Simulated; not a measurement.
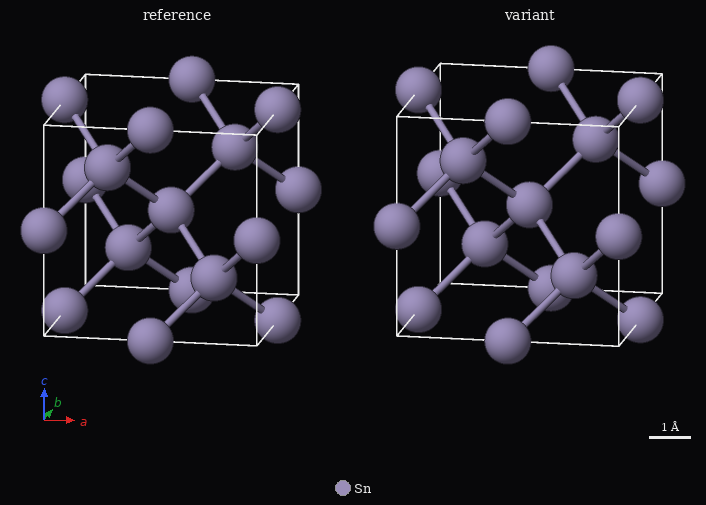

Left: a symmetric starting cell of Sn (made from another compound by putting Sn in place of C). Right: the same structure after one change, at the same scale. Style: ball-and-stick. Shown: the conventional cell (4 times the calculation's cell), slightly off an axis. Lengths and directions refer to the drawn axes.

Level of theory: DFT PBE, scalar-relativistic, plane waves, PAW. Settings: plane-wave cutoff 420 eV; k-point mesh 14 × 14 × 14; occupations gaussian; smearing width 0.1 eV; no spin polarisation.

Which change leads from the left to the right?

Answer. All lengths are scaled by +4.2 % (volume +13.0 %), the atoms keeping their fractional coordinates. No relaxation follows. The starting cell wasn't computed here and needn't be at equilibrium, so the pressure needn't be due to the change alone.

How do the computed properties respond?

Answer. The pressure is 69.8 GPa (not all of it need come from the change, since the unchanged cell can be under pressure at this level too). All forces vanish by symmetry. Near-neighbour distances before and after: Sn–Sn 2.313 → 2.409 Å. The space group stays Fd-3m (No. 227).

Run time: the PBE single point behind this (2 atoms in its input) needed 6.7 s of wall time on one thread (processor not recorded). The program was a development build.
